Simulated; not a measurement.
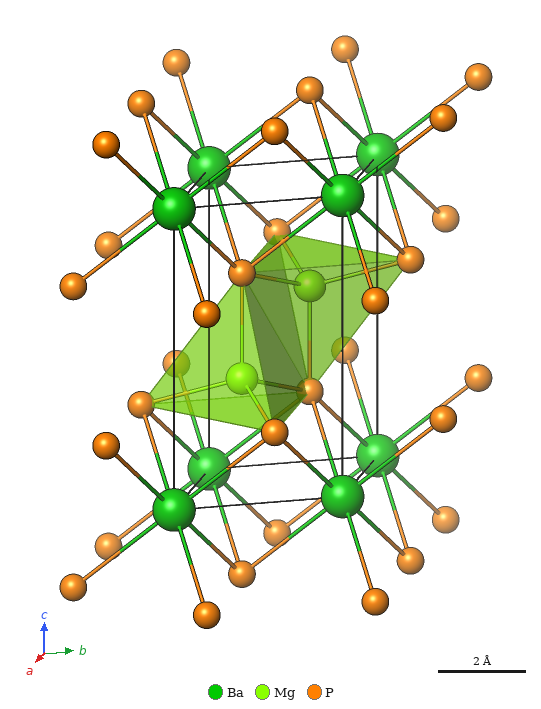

Drawn in the polyhedral manner and seen slightly off an axis. The parallelepiped is the conventional unit cell. Some neighbours outside the box are added.

BaMg2P2, CaAl₂Si₂ type, space group P-3m1 (No. 164), a = 4.129 Å, b = 4.129 Å, c = 7.191 Å, α = 90.00°, β = 90.00°, γ = 120.00°. The initial geometry was a structure listed in the Materials Project. The cell was then strained or its atoms displaced on purpose. It was run through an electronic-structure code as a DFT input.

This one geometry was computed with an electronic-structure code (DFT, plane waves, PAW) at three levels of theory: r2SCAN, PBE and HSE06. It was relaxed with r2SCAN and then strained.

Question: How does the band gap change with the level of theory?

Answer: PBE: a gap of 0.99 eV, indirect; r2SCAN: a gap of 1.30 eV, indirect; HSE06: a gap of 1.61 eV, indirect.

Question: Collect the results in a table.

Answer:
| level | cutoff (eV) | k-mesh of the run's cell | gap (eV) | pressure (GPa) |
| --- | --- | --- | --- | --- |
| r2SCAN | 500 | 12×12×4 | 1.30 | 13.0 |
| PBE | 420 | 12×12×4 | 0.99 | 12.9 |
| HSE06 | 420 | 6×6×2 | 1.61 | 12.5 |

Gaps are taken on the k-mesh, the band path or extra points of each run.

Wall times with 5 atoms in the input: PBE single point, 5.7 s; r2SCAN single point, 14 s; HSE06 single point, 88 s. They ran on 4 threads of Arm Neoverse V1. This isn't a like-for-like benchmark. The hosts were shared, so the times are rough. The program was a development build.
